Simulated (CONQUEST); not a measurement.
Run report: CaCl$_{2}$, single-point calculation at one volume of an equation of state

- system: CaCl$_{2}$ (Pnnm, 6 atoms in the cell)
- method: Kohn-Sham DFT of a periodic cell, PBE, PseudoDojo NC PBE, no spin polarisation (CONQUEST 1.3)

The structure derives from an entry of the Crystallography Open Database. It belongs to a series of runs on one base structure; here: volume scaled by 0.94.

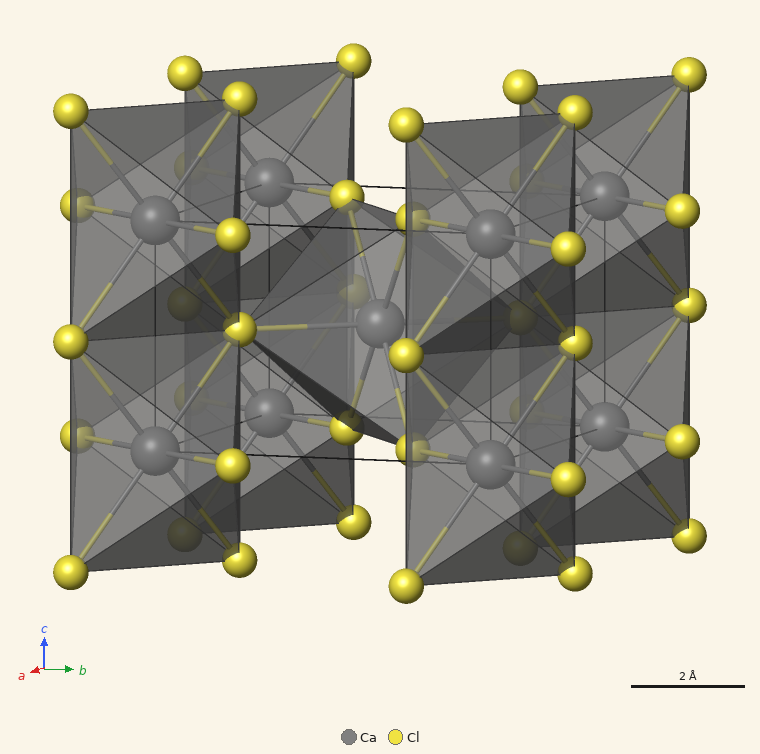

*The structure (polyhedral view of the cell of the calculation, set on other vectors, seen slightly off an axis; polyhedra are completed across the faces of the cell).*

Results in brief

| quantity | value |
| --- | --- |
| outcome | converged |
| space group (tolerance 0.01 Å) | Pnnm (58) |
| electrons treated | 48 |
| free energy | −3904.8812 eV |
| Fermi energy | −5.132 eV |
| gap on the k-point mesh | 5.24 eV |
| pressure | 3.60 GPa |
| largest force (length of the vector) | 0.190 eV/Å |
| hardware | 1 thread of Intel Xeon @ 2.50GHz (Skylake/Cascade Lake), 64 GiB of memory available, shared host |
| wall time | 99 s |
| peak memory | 0.89 GiB |

Input file
```
IO.Title CaCl2
IO.Coordinates coords.dat
IO.FractionalAtomicCoords T
IO.Iprint 2
IO.Iprint_init 1
General.NumberOfSpecies 2
General.PseudopotentialType hamann
AtomMove.TypeOfRun static
AtomMove.FullStress T
Grid.PointsAlongX 40
Grid.PointsAlongY 60
Grid.PointsAlongZ 60
DM.SolutionMethod diagon
Diag.MPMesh T
Diag.GammaCentred T
Diag.MPMeshX 6
Diag.MPMeshY 5
Diag.MPMeshZ 4
Diag.kT 0.00183747
minE.SCTolerance 1e-6
SC.MaxIters 100
IO.AtomChargeOutput T
%block ChemicalSpeciesLabel
1 40.080 Ca
2 35.450 Cl
%endblock
```

Launch command:
```bash
OMP_NUM_THREADS=1 Conquest
```

Output
```
Simulation cell dimensions:     7.7748 a0 x    11.5512 a0 x    11.9029 a0

      Atomic coordinates (a0)
         Atom         X         Y         Z  Species
            1    3.8874    5.7756    5.9514        1
            2    0.0000    0.0000    0.0000        1
            3    3.8874    2.5990    9.8199        2
            4    3.8874    8.9522    2.0830        2
            5    0.0000    8.3746    8.0345        2
            6    0.0000    3.1766    3.8684        2

         Monkhorst-Pack mesh:   6 x   5 x   4 gamma-centred
        This calculation includes non-local pseudopotentials,
         with a maximum core radius of      9.72104605

    Job title: CaCl2
    Job to be run: static calculation

    Ground state search:
      Support functions represented with PAO basis
      1:1 PAO to SF mapping
      Non-spin-polarised electrons
      Solving for the K matrix using diagonalisation
      Using Fermi-Dirac smearing

    Integration grid size:     40 x   60 x   60

    Integration grid spacing:  0.194 a0 x 0.193 a0 x 0.198 a0

    Number of species:  2
    --------------------------------------------------------
    |   #  mass (au)  Charge (e)  SF Rad (a0)  NSF  Label  |
    --------------------------------------------------------
    |   1     40.080      10.000       10.117   14  Ca     |
    |   2     35.450       7.000        5.951   13  Cl     |
    --------------------------------------------------------
          SCF tolerance:                 0.00000100
          SCF iterations:               100

    The functional used will be GGA PBE96

           radial cut-off to be used is taken to be max PAO cut-off radius for this species:    9.721046

           greatest ang. mom. for making density from PAOs:  2

           radial cut-off to be used is taken to be max PAO cut-off radius for this species:    5.590663

           greatest ang. mom. for making density from PAOs:  2
    Minimum blocs/proc is     2250. Maximum blocs/proc is     2250
    set_atom_dens: In set_atomic_density, electrons :      48.000000000000
 matrix_size & matrix_size_padH =           80          80

    Screened ion int: energy:    -106.391414625855 Ha

    new_SC_potl: Starting.  Tolerance:  0.10000E-05

    PulayMixSC: Starting Pulay mixing, A_up =  0.500 A_dn =  0.500
    PulayMixSC: Spin non-polarised calculation.
          Harris-Foulkes Energy            :      -143.504240909709807 Ha
          (TS=0 as O(N) or entropic contribution is negligible)
          DFT Total Energy                 :      -143.493637454818781 Ha
          Total number of electrons        :        47.999999999999872
    PulayMixSC: Pulay iteration     1 residual:              0.12997E-02
          Harris-Foulkes Energy            :      -143.500150452309896 Ha
          (TS=0 as O(N) or entropic contribution is negligible)
          DFT Total Energy                 :      -143.501558704522040 Ha
          Total number of electrons        :        48.000017109904512
    PulayMixSC: Pulay iteration     2 residual:              0.53810E-03
          Harris-Foulkes Energy            :      -143.501273499731383 Ha
          (TS=0 as O(N) or entropic contribution is negligible)
          DFT Total Energy                 :      -143.501710876934624 Ha
          Total number of electrons        :        48.000026519528930
    PulayMixSC: Pulay iteration     3 residual:              0.25302E-03
          Harris-Foulkes Energy            :      -143.501739031072646 Ha
          (TS=0 as O(N) or entropic contribution is negligible)
          DFT Total Energy                 :      -143.501738227373551 Ha
          Total number of electrons        :        48.000035341638430
    PulayMixSC: Pulay iteration     4 residual:              0.20987E-04
          Harris-Foulkes Energy            :      -143.501738831243955 Ha
          (TS=0 as O(N) or entropic contribution is negligible)
          DFT Total Energy                 :      -143.501738810456743 Ha
          Total number of electrons        :        48.000035578387937
    PulayMixSC: Pulay iteration     5 residual:              0.43094E-05
          Harris-Foulkes Energy            :      -143.501738824032032 Ha
          (TS=0 as O(N) or entropic contribution is negligible)
          DFT Total Energy                 :      -143.501738824669246 Ha
          Total number of electrons        :        48.000035554366775
    PulayMixSC: Pulay iteration     6 residual:              0.98651E-06
    PulayMixSC: Reached SCF tolerance of  0.98651E-06 after      6 iterations
      | Number of electrons      =        48.000036
      |* band energy as 2Tr[K.H] =       -33.538086071055659 Ha
      |  screened ion-ion energy =      -106.391414625854878 Ha
      |  Ha correction           =        -0.651190926158683 Ha
      |  XC correction           =        -2.921052531704258 Ha
      |* Harris-Foulkes energy   =      -143.501738824032032 Ha
      |* DFT total energy        =      -143.501738824669246 Ha
      |  estimated accuracy      =         0.000000000637215 Ha

    force: Forces on atoms (Ha/a0)
    force:  Atom   X              Y              Z
    force:     1   0.0000000000  -0.0000000000  -0.0000000000
    force:     2   0.0000000000  -0.0000000000   0.0000000000
    force:     3   0.0000000000  -0.0012736143   0.0034674274
    force:     4   0.0000000000   0.0012736143  -0.0034674274
    force:     5  -0.0000000000  -0.0012736143  -0.0034674274
    force:     6   0.0000000000   0.0012736143   0.0034674274

    force: Maximum force :        0.00346743(Ha/a0) on atom         5 in z direction
    force: Force Residual:        0.00301608 Ha/a0
    force: Total stress:         -3.27567136     0.00000000     0.00000000 GPa
                             0.00000000    -3.52146825    -0.00000000
                             0.00000000    -0.00000000    -4.01143516
    force: Average pressure:      3.60285826 GPa

    force: Finished force
    get_E_and_F: Change in energy during last step of electronic optimisation:  0.72119E-08

    BIBLIOGRAPHY: Please consider citing the following references in the conquest.bib file

    CONQUEST:         Bowler2002pt, Miyazaki2004, Nakata2020
    Basis:            Bowler2019
    DM:               Bowler:2006xr
    Pseudopotentials: Hamann2013, Bowler2019
    XC functional:    Perdew1996
```

File coords.dat
```
    7.7748277360     0.0000000000     0.0000000000
    0.0000000000    11.5511726364     0.0000000000
    0.0000000000     0.0000000000    11.9028910339
6
  0.5000000000   0.5000000000   0.5000000000 1 T T T
  0.0000000000   0.0000000000   0.0000000000 1 T T T
  0.5000000000   0.2250000000   0.8250000000 2 T T T
  0.5000000000   0.7750000000   0.1750000000 2 T T T
  0.0000000000   0.7250000000   0.6750000000 2 T T T
  0.0000000000   0.2750000000   0.3250000000 2 T T T
```

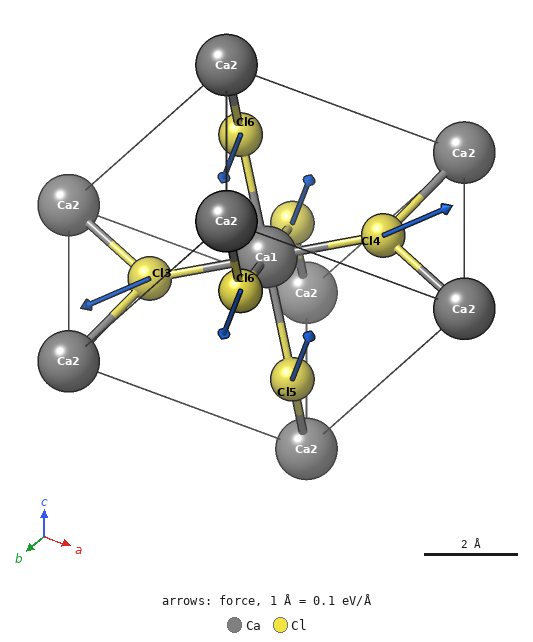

*Forces on the atoms as blue arrows (ball-and-stick view of the cell of the calculation, set on other vectors, seen at an oblique angle; atoms are numbered from 1 in the order of the input).*

The largest act on all 4 Cl atoms (0.19 eV/Å). The geometry is not a stationary point of this energy.

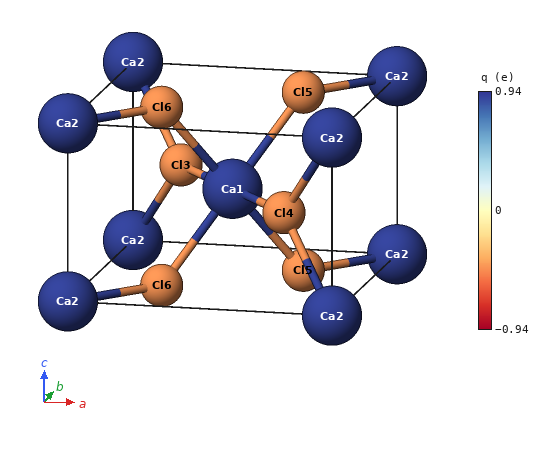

*Mulliken charges, as the colour of each atom (ball-and-stick view of the cell of the calculation, set on other vectors, seen slightly off an axis; atoms are numbered from 1 in the order of the input).*

By element: Ca +0.89 and Cl −0.45 e.
